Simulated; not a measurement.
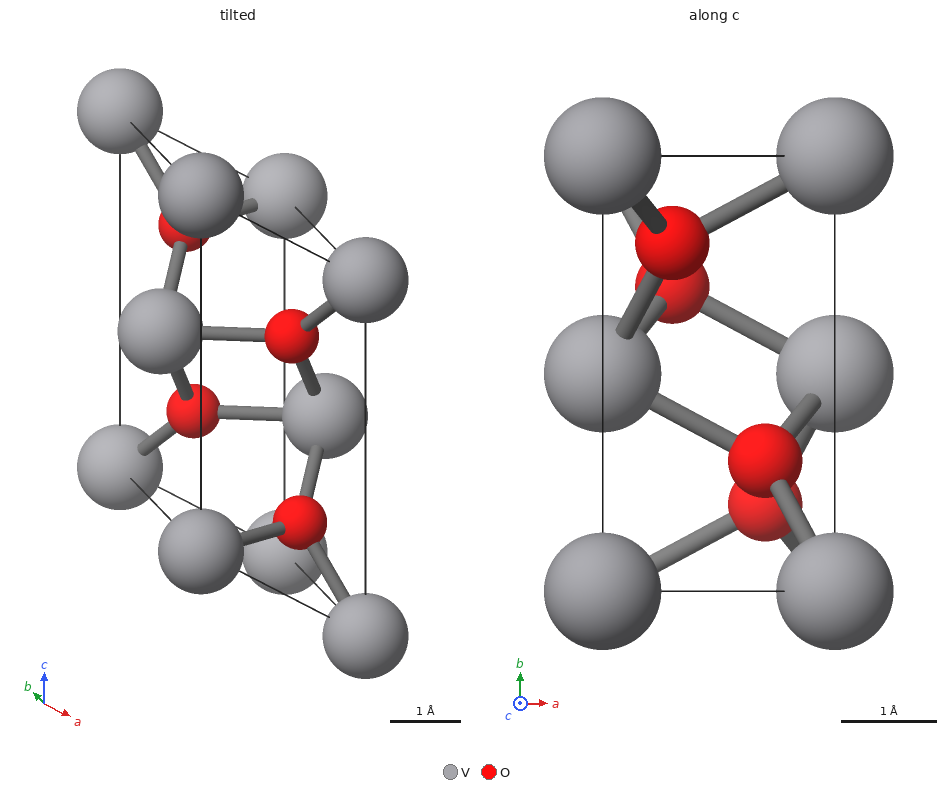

Ball-and-stick drawing of the structure, looking slightly off an axis and along the c axis. Lines trace the edges of the conventional unit cell. Cell: a = 2.84 Å, b = 4.58 Å, c = 5.32 Å, α = 90.00°, β = 120.52°, γ = 90.00°.

Starting structure: a measured structure from the Crystallography Open Database. The cell was then strained or its atoms displaced on purpose. The program was used for an electronic-structure calculation on it.

In words:

Answer. It has the composition VO2. It belongs to space group P2_1/c (No. 14) and has a primitive monoclinic lattice. It has 6 atoms to the cell (2 V, 4 O). Around each V lie six O in an octahedral arrangement at about 1.9 Å. The O atoms are each bonded to three V at about 1.9 Å. Some metal-metal contacts may not be counted. The bonds build a three-dimensional framework.

Results below were computed with DFT PBE, spin-orbit coupling, plane waves, PAW; the settings were a kinetic-energy cutoff of 420 eV, k-points about 0.23 Å⁻¹ apart, Gaussian smearing of 0.05 eV, spinor wavefunctions.

Which atoms carry magnetic moments in this run, and how do they order?

Answer. The state reached is ferromagnetic. Sizes: V 0.9 μB; net moment 2.0 μB in the run's cell of 6 atoms.

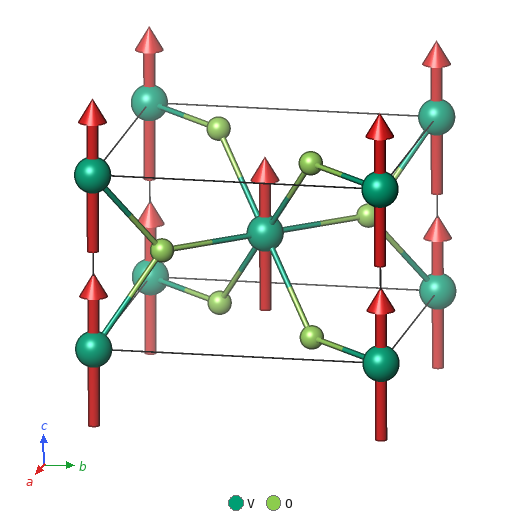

Site moments above 0.25 μB as arrows, small induced ones on non-metal atoms left out (red along the largest or up, blue against, purple across). The run's cell of 6 atoms is drawn, so axes and origin can differ from the first picture.

What is the band gap, if any?

Answer. No gap: in this calculation bands cross the Fermi level.

Does the calculation find this structure at rest?

Answer. No. The largest force is 0.10 eV/Å, on O. The pressure is 0.2 GPa, so the cell would expand. The stress isn't hydrostatic: its largest component is 4.2 GPa in size.

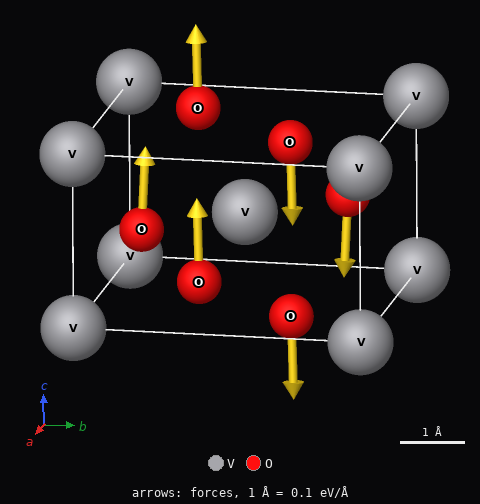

The forces as arrows. The run's cell of 6 atoms is drawn, so axes and origin can differ from the first picture.

Time and hardware: the PBE single point with spin-orbit coupling behind this (6 atoms in its input) took 48 s (wall time) on 4 threads of Arm Neoverse V2, with a peak memory of 1.2 GiB. Command: `dft run input.yaml --threads 4 --pin off --max-ram 7168MiB --backend cpu --events-out ev --progress --plain --runs-dir out`. The host was shared, so the time is rough. The program was a development build.
